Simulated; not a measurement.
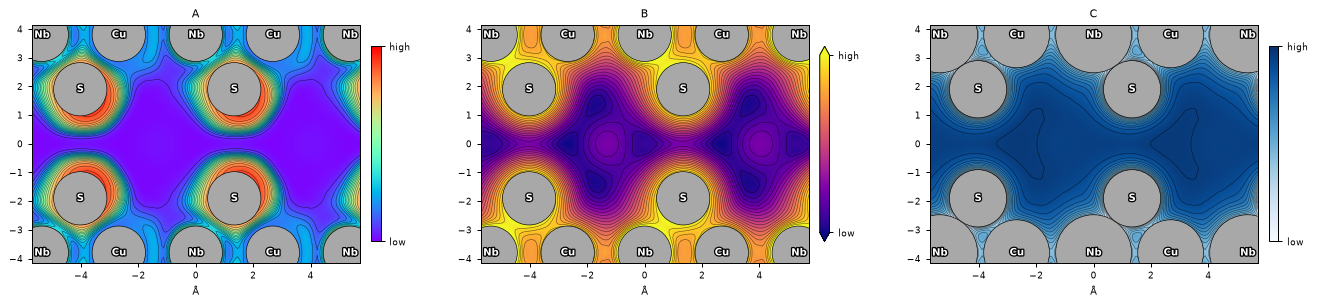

NbCu$_{3}$S$_{4}$: 3 fields on the (101̄) plane of the conventional cell, with unlabelled colour scales. Grey discs cover the atomic cores.

Space group P-43m; changed on purpose from its base cell (volume × 0.91, shape and atoms relaxed); computed pressure about 5 GPa in this cell; computed without spin polarisation.

These are results of DFT PBE, scalar-relativistic, plane waves, PAW, not measurements.

**Which field does each panel show? The fields are: electron localisation function, electrostatic potential energy of an electron and valence pseudo-density.**

Panel A: electron localisation function. Panel B: valence pseudo-density. Panel C: electrostatic potential energy of an electron (low next to the atoms, rising into the space between them). From the grid: Cu–S (2.32 Å): ρ is about 0.51 e/Å³ halfway; the ELF peaks at about 0.85 in the valence shell of S, 0.8 Å from its nucleus, and is about 0.45 at the midpoint.

The PBE relaxation behind this (8 atoms in its input) took 38 s on 2 threads of Arm Neoverse V1. The command was `dft run input.yaml --threads 2 --pin off --max-ram 5120MiB --backend cpu --events-out ev --progress --plain --runs-dir out`. The host was shared, so the time is rough. The program was a development build.
